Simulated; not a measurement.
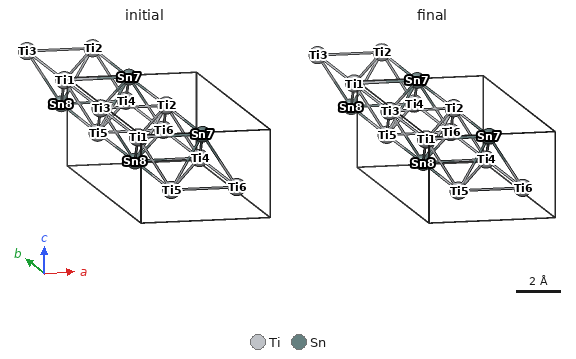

The structure of a crystal of Ti3Sn (set up in P6_3/mmc) before (left) and after (right) a relaxation, at one scale.

The picture is a ball-and-stick view of the cell of the calculation, repeated 1 × 2 × 1 with one cell outlined, seen from a free direction.

Case: relaxed again under DFT LDA, scalar-relativistic, plane waves, PAW.

These are results of DFT LDA, scalar-relativistic, plane waves, PAW, not measurements. Set-up: plane-wave cutoff 420 eV; k-point mesh 6 × 6 × 8; occupations gaussian; smearing width 0.1 eV; no spin polarisation; cell and atoms relaxed; force threshold 0.005 eV/Å; at most 50 steps.

> Summarise the run.

After 3 accepted moves (5 points after the start) the energy has fallen by 34.1 meV per atom. Largest force component: 0.038 eV/Å at the start, under 0.0001 eV/Å at the end. Pressure: −8.31 GPa at the start and −0.02 GPa at the end. The line search rejected the trial step at point 1 of the run, counted from 0. The SCF was repeated once at an unchanged geometry on a basis and grid sized afresh for the cell, which shifted the energy by 0.3 meV per atom at most. The atoms keep their places relative to the cell (all moves are under 0.005 Å). Cell: a = b 5.917 → 5.776 Å (−2.4 %), c 4.760 → 4.653 Å (−2.2 %). Volume −6.9 %. Some distances before and after: Ti1–Ti2 3.007 → 2.935 Å, Ti1–Sn7 2.959 → 2.888 Å, Ti1–Ti2 (another image) 2.910 → 2.841 Å, Ti1–Sn8 2.946 → 2.878 Å. The space group stays P6_3/mmc (No. 194). The run took 51 s on 2 threads of Arm Neoverse V2, with other jobs on the host, peak memory 0.57 GiB.
